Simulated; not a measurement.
A series of calculations on TaCuN$_{2}$

## 1. Relaxation

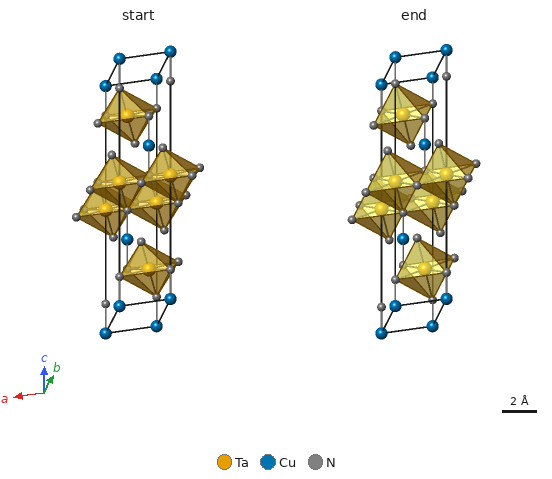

The structure of solid TaCuN2 (set up in R-3m) (coarse preliminary run) before (left) and after (right) a relaxation, at one scale.

A polyhedral model of the conventional cell (3 times the calculation's cell), seen from a free direction. Lengths and directions refer to the drawn axes.

Computed with DFT PBE, scalar-relativistic, plane waves, PAW. (plane-wave cutoff 420 eV; k-point mesh 9 × 9 × 9; occupations gaussian; smearing width 0.1 eV; no spin polarisation; cell and atoms relaxed; force threshold 0.05 eV/Å; at most 80 steps)

> Summarise the run.

After 3 accepted moves (4 points after the start) the energy has fallen by 391 meV per atom. The largest force component goes from 6.6 to 0.046 eV/Å. The pressure goes from 24.32 to 0.29 GPa. At 1 point the geometry stayed and the basis and grid were re-selected for the new cell (energy shift of 0.5 meV per atom at most each time). The largest moves relative to the cell, 0.23 Å, are those of N atoms. Cu and Ta stay in place. Cell: a = b 3.136 → 3.149 Å (+0.4 %), c 17.438 → 17.543 Å (+0.6 %). Volume +1.4 %. Near-neighbour distances that change, for instance: Cu–N 2.075 → 1.857 Å, N–Ta 1.992 → 2.108 Å, Ta–Ta 3.136 → 3.149 Å. Bond angles that change, for instance: N–Ta–N 103.8° → 96.7°, N–Ta–N 76.2° → 83.3°, Ta–N–Ta 103.8° → 96.7°. The space group stays R-3m (No. 166). The run took roughly 50 core-seconds on a shared host.

## 2. Relaxation

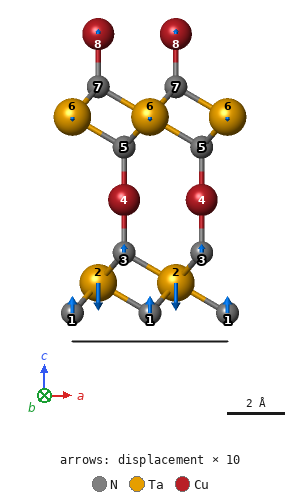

This is a relaxation of a slab of composition TaCuN2 (cut from the R-3m phase). The starting structure is drawn; blue arrows show the displacements, magnified 10 times.

A ball-and-stick model of the 2 × 2 repeat of the cell, outlined in the plane, without the vacuum, seen along the b axis.

Case: (0 0 1) slab, atoms relaxed. The slab is the (0 0 1) face of TaCuN2.

These are results of DFT PBE, scalar-relativistic, plane waves, PAW, not measurements.

Input
```yaml
crystal:
  lattice:
    - [3.1538933328, 0.0, 0.0]
    - [-1.5769466664, 2.731351747, 0.0]
    - [0.0, 0.0, 24.8259270039]
  atoms:
    - { symbol: "N", position: [0.0, 0.0, 0.3021035226] }
    - { symbol: Ta, position: [0.3333333333, 0.6666666667, 0.3449144027] }
    - { symbol: "N", position: [0.6666666667, 0.3333333333, 0.3877252827] }
    - { symbol: Cu, position: [0.6666666667, 0.3333333333, 0.4625750942] }
    - { symbol: "N", position: [0.6666666667, 0.3333333333, 0.5374249058] }
    - { symbol: Ta, position: [0.0, 0.0, 0.5802357858] }
    - { symbol: "N", position: [0.3333333333, 0.6666666667, 0.6230466659] }
    - { symbol: Cu, position: [0.3333333333, 0.6666666667, 0.6978964774] }
basis:
  ecutwfc: 420
kpoints:
  mp_grid: { grid: [12, 12, 1] }
hamiltonian:
  xc: pbe
scf:
  occupations: { method: gaussian, width: 0.05 }
output:
  forces: true
  eigenvalues: true
relax:
  adjacent_minimum: "off"
  f_tol: 0.02
  max_steps: 60
efield:
  axis: 3
  dipole_correction: true
```

### Atoms of which element are displaced furthest, and by how much?

Tantalum: up to 0.099 Å, against 0.061 Å for nitrogen.

### What did the optimiser do to the structure, and how much energy did it gain?

Ta2 moves most relative to the layer's centre: 0.099 Å along the normal (−c). By element the largest moves are Ta 0.099 Å, N 0.061 Å, Cu 0.019 Å. The cell stays as it was. Near-neighbour distances that change, for instance: N1–Ta2 2.108 → 2.032 Å, Ta2–N3 2.108 → 2.177 Å, N3–Cu4 1.858 → 1.823 Å, Ta6–N7 2.108 → 2.120 Å. Bond angles that change, for instance: N1–Ta2–N3 180.0° → 173.1°, N1–Ta2–N1 96.8° → 101.8°, Ta2–N1–Ta2 96.8° → 101.8°. After 4 accepted moves (5 points after the start) the energy has fallen by 0.208 eV per cell of the calculation. Largest force component: 2.6 eV/Å at the start, 0.0094 eV/Å at the end. The line search rejected the trial step at point 4 of the run, counted from 0. The run took roughly 4 core-minutes on a shared host.

## 3. A change

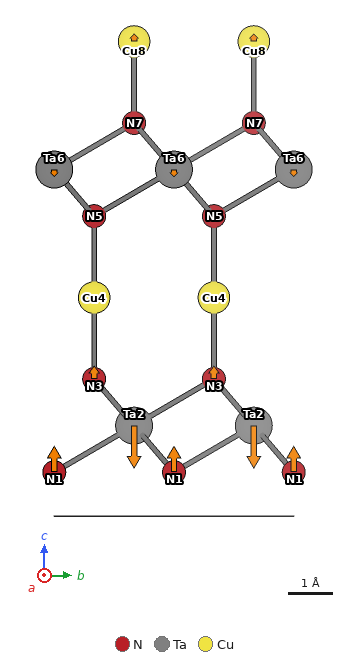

A (0 0 1) slab of TaCuN2 as cut from the relaxed bulk. The orange arrows show how the atoms are displaced, magnified 10 times. A ball-and-stick model of the 2 × 2 repeat of the cell, outlined in the plane, without the vacuum, seen along the a axis.

These are results of an electronic-structure code, DFT PBE, scalar-relativistic, plane waves, PAW, not measurements. (plane-wave cutoff 420 eV; occupations gaussian; no spin polarisation) The k-mesh is chosen for each cell (15×15×15, 12×12×1). Smearing widths differ between the runs.

Question: Describe the change and its computed effect.

Answer: The atoms of the slab are relaxed at the bulk's in-plane cell. The surface energy (mean of the two faces) falls from 2.09 to 1.89 J/m². The top spacing, between the Cu and N planes, goes from 1.86 to 1.87 Å (+0.7 %), the bottom one (N to Ta) from 1.06 to 0.90 Å (−15.0 %). The work function of the top face goes from 4.55 to 4.50 eV. The lattice vectors keep their values. The atom that moves furthest relative to the layer's centre is Ta2 (0.099 Å along the normal (−c)). By element the largest moves are Ta 0.099 Å, N 0.061 Å, Cu 0.019 Å. Among the bonded contacts that change: N–Ta 2.108 → 2.032 to 2.177 Å, Cu–N 1.858 → 1.823 to 1.872 Å.
